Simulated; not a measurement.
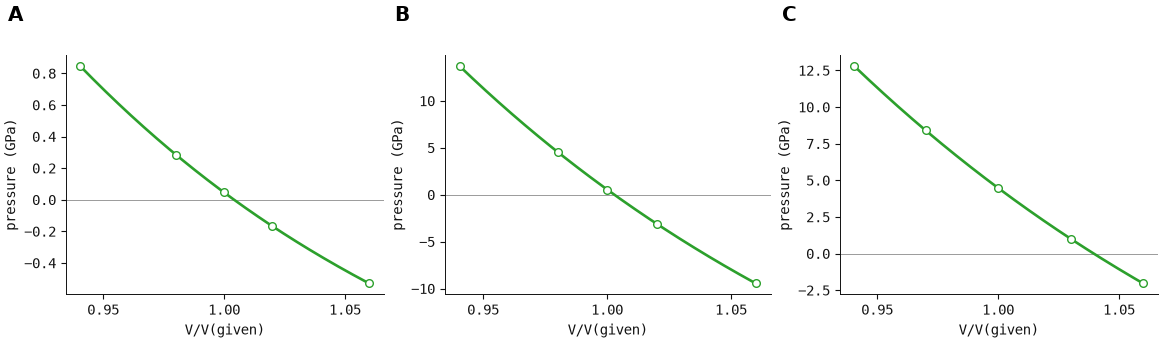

Each panel shows the pressure against V/V(given) for one of these solids: KCl, F-43m (No. 216), 44.0 Å³/atom; Ta, Fm-3m (No. 225), 18.8 Å³/atom; Ti, Fm-3m (No. 225), 16.7 Å³/atom.

Method: periodic Kohn-Sham DFT of a crystal at fixed atoms, scaled to the stated factor times the given cell; pressure positive in compression, energy less spherical unpolarised free atoms. Level: PBE.

> Which panel belongs to which solid?

A is KCl (pressure from −0.530 GPa to 0.846 GPa); B is Ta (pressure from −9.5 GPa to 13.7 GPa); C is Ti (pressure from −2.0 GPa to 12.8 GPa).

For Ta, limits of the calculation: no spin-orbit coupling on heavy atoms.

Time and hardware: 15 timed runs behind this took 1.3 to 18 s of wall time each (median 3.2 s), on one thread of Intel Xeon 6975P-C (Granite Rapids), where recorded. Some shared hosts; development build.
